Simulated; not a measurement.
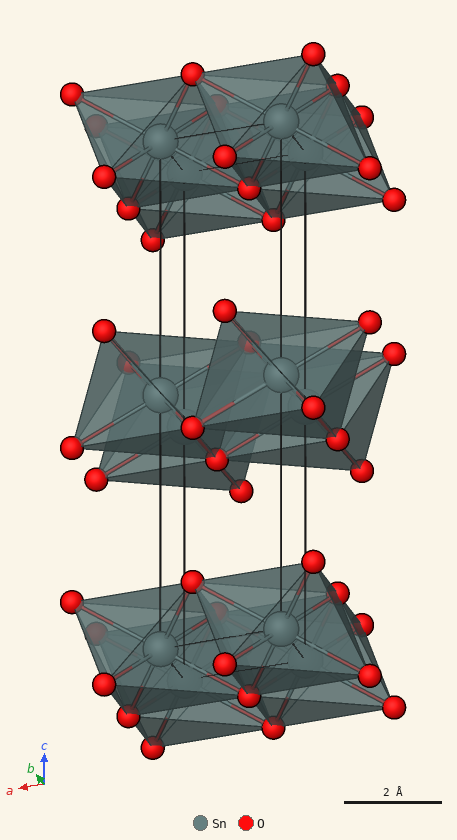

The image is a polyhedral drawing of a crystal, viewed from a general direction. Thin lines show the conventional unit cell, with boundary atoms drawn in all their periodic places. Some atoms of the next cells are drawn as well.

SnO$_{2}$, space group P6_3/mmc (No. 194), a = 3.21 Å, b = 3.21 Å, c = 10.73 Å, α = 90.00°, β = 90.00°, γ = 120.00°.

The calculation used DFT PBE+D3(BJ), scalar-relativistic, plane waves, PAW, with cutoff 420 eV, a 12×12×4 grid in reciprocal space, Gaussian smearing of 0.05 eV, no spin polarisation.

> What is the band gap, if any?

A semiconductor at this level, with a gap of 2.14 eV on the k-mesh (the true edges may lie between mesh points, so the gap can be somewhat smaller).

> What is the pressure at this volume?

The computed pressure is -2.8 GPa (stretched: it would shrink). The stress isn't hydrostatic: its largest component is 3.9 GPa in size.

Provenance: a structure listed in the Materials Project. The cell was then strained or its atoms displaced on purpose. It went into a calculation with the program.

Run time: the PBE+D3(BJ) single point behind this (6 atoms in its input) took 8.4 s of wall time on one thread of Arm Neoverse V1, with a peak memory of 0.41 GiB. Command: `dft run input.yaml --threads 1 --pin off --max-ram 2560MiB --backend cpu --events-out ev --progress --plain --runs-dir out`. The host was shared, and the program was a development build.
